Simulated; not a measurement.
## Run report: SiO2, single-point calculation

The run: single-point calculation of SiO2 (9 atoms in the cell). Method and program: DFT, PBE, plane waves, norm-conserving potentials.

The structure derives from a Materials Project entry. The run did not end well.

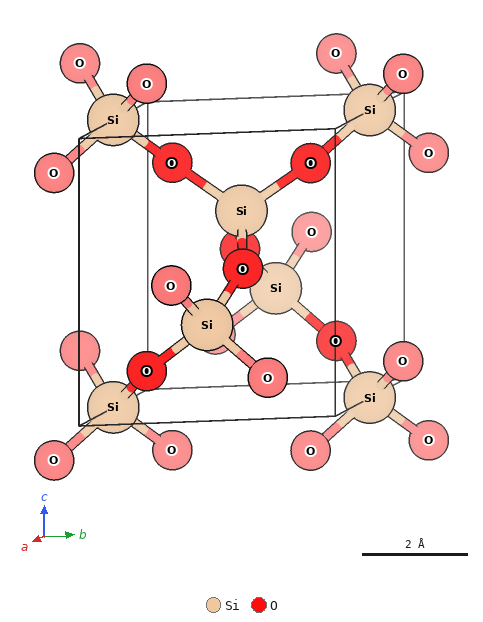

Figure 1. The structure as given in the input (ball-and-stick view of the cell of the calculation, seen slightly off an axis; neighbours outside the cell are drawn fainter). An atom can appear more than once, as a periodic image. Near neighbours in the periodic cell (some may lie outside the picture): Si has 4 O at 1.59 to 1.66 Å; O has 2 Si at 1.59 to 1.66 Å.

Input
```yaml
crystal:
  lattice:
    - [5.1053779179, 0.0, 0.0]
    - [-2.5526889589, 4.4213869728, 0.0]
    - [0.0, 0.0, 5.585046837]
  atoms:
    - { symbol: Si, position: [0.0001561473, 0.4999355635, 0.3345134104] }
    - { symbol: Si, position: [0.5001561473, 0.4999355635, 0.6678467437] }
    - { symbol: Si, position: [0.5001561473, -6.44365e-05, 0.001180077] }
    - { symbol: O, position: [0.584116741, 0.7919158604, 0.8345134104] }
    - { symbol: O, position: [0.7921364442, 0.5838961572, 0.501180077] }
    - { symbol: O, position: [0.7907311183, 0.2085351949, 0.1572260504] }
    - { symbol: O, position: [0.4161955537, 0.2079552667, 0.8345134104] }
    - { symbol: O, position: [0.2081758505, 0.4159749699, 0.501180077] }
    - { symbol: O, position: [0.2081758505, 0.7919158604, 0.1678467437] }
kpoints:
  mp_grid: { grid: [6, 6, 4], shift: [0.5, 0.5, 0.5] }
hamiltonian:
  xc: pbe
  pseudopotentials: { kind: nc }
scf:
  occupations: { method: gaussian, width: 0.05 }
  convergence: { dr2_threshold: 1.0e-11 }
output:
  forces: true
  eigenvalues: true
  stress: true
```

Hardware: 2 threads of AMD EPYC (Zen 3), 24 GiB of memory available, shared host.

Launched with:
```bash
dft run input.yaml --threads 2 --pin off --max-ram 5120MiB --backend cpu --events-out ev --progress --plain --runs-dir out
```

Log
```
Engine: dft, x86_64-unknown-linux-gnu
Pseudopotentials: kind: nc
Pseudopotential: Si, nc, valence charge 4, recommended cutoff 489.804952 eV (normal), Si.nc.paw
Pseudopotential: O, nc, valence charge 6, recommended cutoff 1240 eV (normal), O.nc.paw
Functional definition: PBE
  parameter kappa = 0.804
  parameter beta = 0.06672455060314922
  exchange = pbe_x(kappa = kappa, mu = beta*pi^2/3)
  correlation = pbe_c(beta = beta)
Crystal: 9 atoms, lattice volume = 126.070 Å³
Basis set: ecut = 1240 eV, 12483 PW (Γ), exchange–correlation on 120×120×144 points (8 copies of the dense FFT grid, shifted against one another)
Bands: 33, of which v1, the nominal top of the filled ones, is band 24 counted from 1 (23 counted from 0)
Symmetry: 1 space group operations
Space group: P1 (ITA 1), of the structure as read, at distance tolerance 5.0e-5 Å
k-points: 72 of 144 (time reversal used)
Non-local potential: Si, projectors of the file, l = 0: 2, l = 1: 2, l = 2: 2
Non-local potential: O, projectors of the file, l = 0: 2, l = 1: 2, l = 2: 1
Initial density: superposition of atomic densities (chi_scale 0.1, normalization cell, long waves kept (reshape's long-wave potential 0.02 eV rms))
Initial wavefunctions: pseudopotential atomic-orbital guess
Functional: x = pbe(κ = 0.804, μ = 0.2195149727645171), c = pbe(β = 0.06672455060314922)
SCF iter   1: F=—  HF=-3146.342345 eV  |F-HF|=—  |Δ(HF+E_count)|=         —  Δρ=1.31e-1  dr2=1.88e1  ethr=3.10e-3  ⟨swp⟩=7.7  Hψ=13562  notcnv=0  defer=20
preconditioner: auto → Resta (q_TF=auto, 2.323 Å⁻¹)  ε∞=2.6  [insulator: Δε(μ)=7.312 eV  Ē_g=17.849 eV  σ=0.050 eV  W_gap=1.00  n_scr=22 (ndim 8)  ℏωp=22.9 eV  f_vac=0.024  D(μ)=0.00/eV (n_scr^D=0)  ε∞_Penn≈2.6]
SCF iter   2: F=—  HF=-3140.891273 eV  |F-HF|=—  |Δ(HF+E_count)|=    5.45e0  Δρ=4.34e-2  dr2=9.32e-1  ethr=3.10e-3  ⟨swp⟩=5.2  Hψ=7701  notcnv=0  defer=136
SCF iter   3: F=—  HF=-3140.829514 eV  |F-HF|=—  |Δ(HF+E_count)|=   6.18e-2  Δρ=2.12e-2  dr2=3.06e-1  ethr=1.94e-3  ⟨swp⟩=2.0  Hψ=2878  notcnv=0  defer=77
automatic band count: iteration 3 solves 32 bands in place of 33: the levels show a gap, and the empty bands left out lie too high to hold charge; the band table lists the bands solved (type scf.n_extra_bands for more)
SCF iter   4: F=—  HF=-3140.842551 eV  |F-HF|=—  |Δ(HF+E_count)|=   1.30e-2  Δρ=1.91e-3  dr2=3.29e-3  ethr=6.37e-4  ⟨swp⟩=3.1  Hψ=4286  notcnv=0  defer=77
SCF iter   5: F=—  HF=-3140.846888 eV  |F-HF|=—  |Δ(HF+E_count)|=   4.34e-3  Δρ=7.05e-4  dr2=4.10e-4  ethr=6.86e-6  ⟨swp⟩=2.0  Hψ=4349  notcnv=0  defer=77
SCF iter   6: F=—  HF=-3140.846929 eV  |F-HF|=—  |Δ(HF+E_count)|=   4.12e-5  Δρ=3.00e-4  dr2=7.73e-5  ethr=8.54e-7  ⟨swp⟩=2.1  Hψ=3810  notcnv=0  defer=77
SCF iter   7: F=—  HF=-3140.846932 eV  |F-HF|=—  |Δ(HF+E_count)|=   3.35e-6  Δρ=8.72e-5  dr2=7.02e-6  ethr=1.61e-7  ⟨swp⟩=2.1  Hψ=3856  notcnv=0  defer=77
SCF iter   8: F=—  HF=-3140.846941 eV  |F-HF|=—  |Δ(HF+E_count)|=   8.70e-6  Δρ=1.56e-5  dr2=2.35e-7  ethr=1.46e-8  ⟨swp⟩=2.0  Hψ=3720  notcnv=0  defer=77
SCF iter   9: F=—  HF=-3140.847114 eV  |F-HF|=—  |Δ(HF+E_count)|=   1.73e-4  Δρ=1.16e-5  dr2=1.15e-7  ethr=4.90e-10  ⟨swp⟩=2.0  Hψ=4029  notcnv=0  defer=77
SCF iter  10: F=—  HF=-3140.847114 eV  |F-HF|=—  |Δ(HF+E_count)|=   1.06e-8  Δρ=1.76e-6  dr2=3.12e-9  ethr=2.39e-10  ⟨swp⟩=2.2  Hψ=3714  notcnv=0  defer=77
SCF iter  11: F=—  HF=-3140.847114 eV  |F-HF|=—  |Δ(HF+E_count)|=   4.77e-9  Δρ=3.47e-7  dr2=1.17e-10  ethr=6.50e-12  ⟨swp⟩=2.0  Hψ=3950  notcnv=0  defer=77
SCF iter  12: F=—  HF=-3140.847114 eV  |F-HF|=—  |Δ(HF+E_count)|=  1.71e-10  Δρ=1.47e-7  dr2=1.87e-11  ethr=1.00e-12  ⟨swp⟩=16.2  Hψ=15613  notcnv=0
```

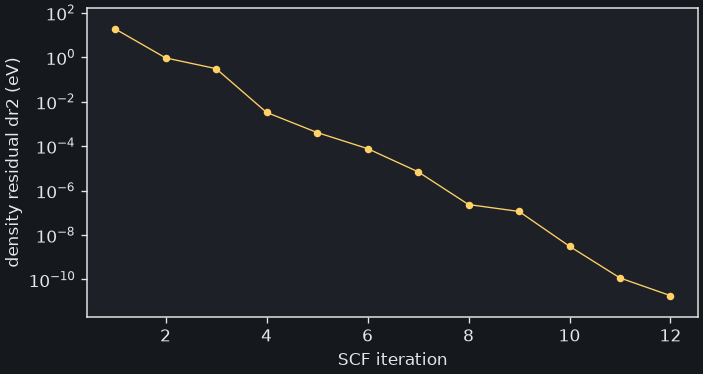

Figure 2. Convergence of the self-consistent field: density residual dr2 against the SCF iteration. The run ended after 12 iterations.

```
Error: SIGTERM received: cancelled by the caller after 12 completed SCF iterations
```

Outcome

```json
{"quantity": "outcome", "value": "stopped at the time limit"}
{"quantity": "space group (tolerance 0.01 Å)", "value": "P1 (1)"}
{"quantity": "wall time", "value": "61 s (CPU time 2 min)"}
{"quantity": "peak memory", "value": "1.2 GiB"}
```

What went wrong

Settings chosen away from the usual ones: hamiltonian.pseudopotentials set to {"kind": "nc"}; kpoints.mp_grid.shift set to [0.5, 0.5, 0.5]; scf.convergence.dr2_threshold set to 1e-11; basis.ecutwfc removed. The run was cut off by its time limit, so the output is incomplete.
